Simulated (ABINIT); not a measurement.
# TiSe (P6_3/mmc) in ABINIT: convergence with smearing width

Aim: find how far smearing width must go before the results for TiSe settle, at PBE. This setting moves, with any that are tied to it; all else stays.

All numbers are computed with ABINIT 10.8.3 (patched build); they aren't measurements. Logs are shortened: lines on timing, memory, paths and dates and some standing lists are left out, and cuts for length are marked. The log counts tension as positive stress, the text compression.

### 1 Starting point

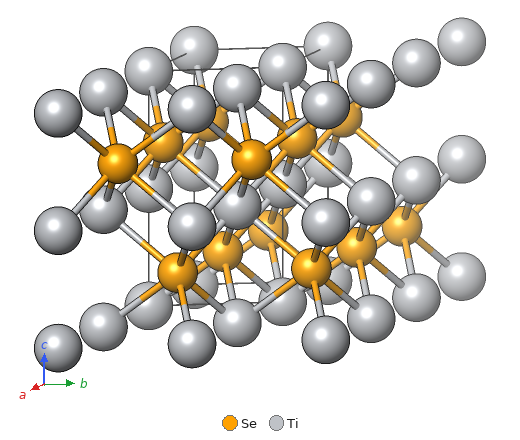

The structure, seen slightly off an axis (selenium orange, titanium light grey).

### 2 With smearing width 0.272 eV

Contents of run.abi:

```
# Pseudopotentials
pp_dirpath "./"
pseudos "34_Se_16_1.9_2.1_pbe_n_v1.0.psp8, 22_Ti_12_2.0_2.8_pbe_n_v1.0.psp8"

# Structure
acell 3*1.0
rprim
     6.7255352775     0.0000000000     0.0000000000
    -3.3627676388     5.8244844045     0.0000000000
     0.0000000000     0.0000000000    11.7540964952
ntypat 2
znucl 34 22
natom 4
typat 1 1 2 2
xcart
     3.3627676391     1.9414948013     8.8155723714
    -0.0000000003     3.8829896032     2.9385241238
     0.0000000000     0.0000000000     5.8770482476
     0.0000000000     0.0000000000     0.0000000000

# Plane-wave basis
ecut 34.0

# k points
kptopt 1
ngkpt 6 6 4
nshiftk 1
shiftk 0.0 0.0 0.0

# Exchange and correlation
ixc 11

# Bands and occupations
nband 34
occopt 6
tsmear 0.272 eV

# SCF cycle
nstep 100
tolvrs 1.0e-10

# Output
iomode 3
prtwf 0
prtden 0
prteig 0
prtebands 0
enunit 1
prtvol 2
```

Potentials or basis: SPMS NC PBE v1.0.

Run with:

```bash
$ abinit run.abi > log 2>&1
```

run.abo:

```text
.Version 10.8.3 of ABINIT
 Symmetries : space group P6_3/m m c (#194); Bravais hP (primitive hexag.)
================================================================================
 Values of the parameters that define the memory need of the present run
     intxc =       0    ionmov =       0      iscf =       7    lmnmax =       6
     lnmax =       6     mgfft =      64  mpssoang =       3    mqgrid =    3086
     natom =       4  nloc_mem =       1    nspden =       1   nspinor =       1
    nsppol =       1      nsym =      24    n1xccc =    2501    ntypat =       2
    occopt =       6   xclevel =       2
       mpw =        4377          nfft =       82944          nkpt =          21
================================================================================
================================================================================

--------------------------------------------------------------------------------
------------- Echo of variables that govern the present computation ------------
--------------------------------------------------------------------------------
 -outvars: echo values of preprocessed input variables --------
            acell      1.0000000000E+00  1.0000000000E+00  1.0000000000E+00 Bohr
              amu      7.89600000E+01  4.78800000E+01
             ecut      3.40000000E+01 Hartree
           enunit           1
              ixc          11
         kptrlatt        6    0    0      0    6    0      0    0    4
          kptrlen      4.03532117E+01
            natom           4
            nband          34
            ngfft          36      36      64
             nkpt          21
            nstep         100
             nsym          24
           ntypat           2
           occopt           6
           prtden           0
        prtebands           0
           prteig           0
           prtvol           2
            prtwf           0
            rprim      6.7255352775E+00  0.0000000000E+00  0.0000000000E+00
                      -3.3627676388E+00  5.8244844045E+00  0.0000000000E+00
                       0.0000000000E+00  0.0000000000E+00  1.1754096495E+01
[... 438 lines left out ...]
   Integrated=    5.6000E+01

--- !EnergyTerms
iteration_state     : {dtset: 1, }
comment             : Components of total free energy in Hartree
kinetic             :  1.75223445895921E+02
hartree             :  7.56348577026037E+01
xc                  : -6.01019489109998E+01
Ewald energy        : -2.30980890561845E+02
psp_core            :  1.48747905003543E+01
local_psp           : -2.10489292312790E+02
non_local_psp       : -1.11263621680897E+02
internal            : -3.47102659367653E+02
'-kT*entropy'       : -3.23017125508321E-04
total_energy        : -3.47102982384778E+02
total_energy_eV     : -9.44515332080415E+03
band_energy         : -4.65583192818188E+01
...

 Cartesian components of stress tensor (hartree/bohr^3)
  sigma(1 1)= -3.26015021E-05  sigma(3 2)=  0.00000000E+00
  sigma(2 2)= -3.26015037E-05  sigma(3 1)=  0.00000000E+00
  sigma(3 3)= -3.84681723E-04  sigma(2 1)=  2.77029317E-13

-Cartesian components of stress tensor (GPa)         [Pressure=  4.4120E+00 GPa]
- sigma(1 1)= -9.59169308E-01  sigma(3 2)=  0.00000000E+00
- sigma(2 2)= -9.59169353E-01  sigma(3 1)=  0.00000000E+00
- sigma(3 3)= -1.13177270E+01  sigma(2 1)=  8.15048389E-09

== END DATASET(S) ==============================================================
================================================================================

 -outvars: echo values of variables after computation  --------
            acell      1.0000000000E+00  1.0000000000E+00  1.0000000000E+00 Bohr
           etotal     -3.4710298238E+02
            fcart     -1.2211024984E-27  4.2762528979E-28 -0.0000000000E+00
                       1.1009940560E-27 -5.4319969244E-28 -0.0000000000E+00
                       6.0054221234E-29  5.7787201325E-29 -0.0000000000E+00
                       6.0054221234E-29  5.7787201325E-29 -0.0000000000E+00
            rprim      6.7255352775E+00  0.0000000000E+00  0.0000000000E+00
                      -3.3627676388E+00  5.8244844045E+00  0.0000000000E+00
                       0.0000000000E+00  0.0000000000E+00  1.1754096495E+01
           strten     -3.2601502144E-05 -3.2601503657E-05 -3.8468172272E-04
                       0.0000000000E+00  0.0000000000E+00  2.7702931669E-13
           xangst      1.7794999988E+00  1.0273948033E+00  4.6649999968E+00
                       8.8197519894E-12  2.0547896067E+00  1.5549999989E+00
                       2.6458882539E-11 -1.7109560491E-16  3.1099999979E+00
                       2.6458882539E-11 -1.7109560491E-16 -2.5895952032E-16
             xred      6.6666666667E-01  3.3333333333E-01  7.5000000000E-01
                       3.3333333334E-01  6.6666666667E-01  2.5000000000E-01
                       7.4343309286E-12 -5.5511151231E-17  5.0000000000E-01
                       7.4343309286E-12 -5.5511151231E-17 -4.1633363423E-17
 Calculation completed.
```

Wall time 3.6 min (1 thread of Arm Neoverse V1, shared host); peak memory 0.12 GiB.

Results:

* Free energy: -9445.1533 eV
* Pressure: 4.4 GPa
* Band gap on the k mesh: none (metal or under the smearing width)
* Valence electrons inside the program's atomic spheres: Se 13.33; Ti 9.58

### 3 With smearing width 0.2 eV

Changes to run.abi since step 2:

```diff
@@ -35,3 +35,3 @@
 occopt 6
-tsmear 0.272 eV
+tsmear 0.2 eV
```

Potentials or basis: SPMS NC PBE v1.0.

Run with:

```bash
$ abinit run.abi > log 2>&1
```

Wall time 3.7 min (1 thread of Arm Neoverse V1, shared host); peak memory 0.12 GiB.

It converged, with:

- Free energy: -9445.1506 eV
- Pressure: 4.4 GPa
- Band gap on the k mesh: none (metal or under the smearing width)
- Valence electrons inside the program's atomic spheres: Se 13.33; Ti 9.58

### 4 With smearing width 0.136 eV

Changes to run.abi since step 3:

```diff
@@ -35,3 +35,3 @@
 occopt 6
-tsmear 0.2 eV
+tsmear 0.136 eV
```

Run with:

```bash
$ abinit run.abi > log 2>&1
```

Run time: 2.8 min. Hardware: 1 thread of Arm Neoverse V1, shared host; peak memory 0.12 GiB.

Results (log left out):

```yaml
Free_energy: -9445.1474 eV
Pressure: 4.4 GPa
Band_gap_on_the_k_mesh: none (metal or under the smearing width)
Valence_electrons_inside_the_program's_atomic_spheres: Se 13.33; Ti 9.58
```

### 5 With smearing width 0.1 eV

Changes to run.abi since step 4:

```diff
@@ -35,3 +35,3 @@
 occopt 6
-tsmear 0.136 eV
+tsmear 0.1 eV
```

Run with:

```bash
$ abinit run.abi > log 2>&1
```

It took 2.7 min on 1 thread of Arm Neoverse V1, shared host; peak memory 0.12 GiB.

It converged, with:

* Free energy: -9445.1453 eV
* Pressure: 4.4 GPa
* Band gap on the k mesh: none (metal or under the smearing width)
* Valence electrons inside the program's atomic spheres: Se 13.33; Ti 9.58

### 6 With smearing width 0.05 eV

Changes to run.abi since step 5:

```diff
@@ -35,3 +35,3 @@
 occopt 6
-tsmear 0.1 eV
+tsmear 0.05 eV
```

Potentials or basis: SPMS NC PBE v1.0.

Run with:

```bash
$ abinit run.abi > log 2>&1
```

Wall time 2.6 min (1 thread of Arm Neoverse V1, shared host); peak memory 0.12 GiB.

It converged, with:

```yaml
Free_energy: -9445.1426 eV
Pressure: 4.4 GPa
Band_gap_on_the_k_mesh: none (metal or under the smearing width)
Valence_electrons_inside_the_program's_atomic_spheres: Se 13.33; Ti 9.58
```

### 7 With smearing width 0.025 eV

Changes to run.abi since step 6:

```diff
@@ -35,3 +35,3 @@
 occopt 6
-tsmear 0.05 eV
+tsmear 0.025 eV
```

Run with:

```bash
$ abinit run.abi > log 2>&1
```

Run time: 3.7 min. Hardware: 1 thread of Arm Neoverse V1, shared host; peak memory 0.12 GiB.

It converged, with:

```
Free energy                                           : -9445.1417 eV
Pressure                                              : 4.4 GPa
Band gap on the k mesh                                : none (metal or under the smearing width)
Valence electrons inside the program's atomic spheres : Se 13.33; Ti 9.58
```

### 8 With smearing width 0.01 eV

Changes to run.abi since step 7:

```diff
@@ -35,3 +35,3 @@
 occopt 6
-tsmear 0.025 eV
+tsmear 0.01 eV
```

Run with:

```bash
$ abinit run.abi > log 2>&1
```

Run time: 3.7 min. Hardware: 1 thread of Arm Neoverse V1, shared host; peak memory 0.12 GiB.

The run converged. Its results:

```
Free energy                                           : -9445.1415 eV
Pressure                                              : 4.3 GPa
Band gap on the k mesh                                : none (metal or under the smearing width)
Valence electrons inside the program's atomic spheres : Se 13.33; Ti 9.58
```

### 9 The series at a glance

```csv
smearing width,energy less the tightest run (meV/atom),pressure (GPa),SCF cycles,CPU time (s),peak memory (GiB)
0.272 eV,-2.96,4.41,23,220,0.12
0.2 eV,-2.29,4.42,24,220,0.12
0.136 eV,-1.48,4.42,17,160,0.12
0.1 eV,-0.96,4.41,17,160,0.12
0.05 eV,-0.29,4.38,16,160,0.12
0.025 eV,-0.06,4.35,24,220,0.12
0.01 eV,0.00,4.31,24,220,0.12
```

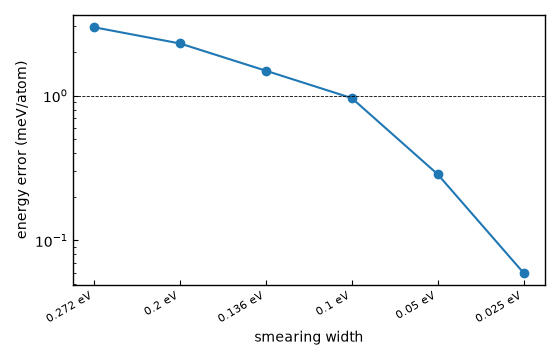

Size of the energy error against the tightest run, which is left out; errors under 0.01 meV/atom are drawn at 0.01, and the dashed line marks 1 meV/atom.

Against the tightest run, the energy stays within 1 meV/atom from 0.1 eV on; the pressure stays within 0.1 GPa from 0.1 eV on. Narrower smearing needs a denser k mesh, so at a fixed mesh the narrowest width isn't the most accurate. The tightest run that finished is the yardstick and may itself not be fully converged.
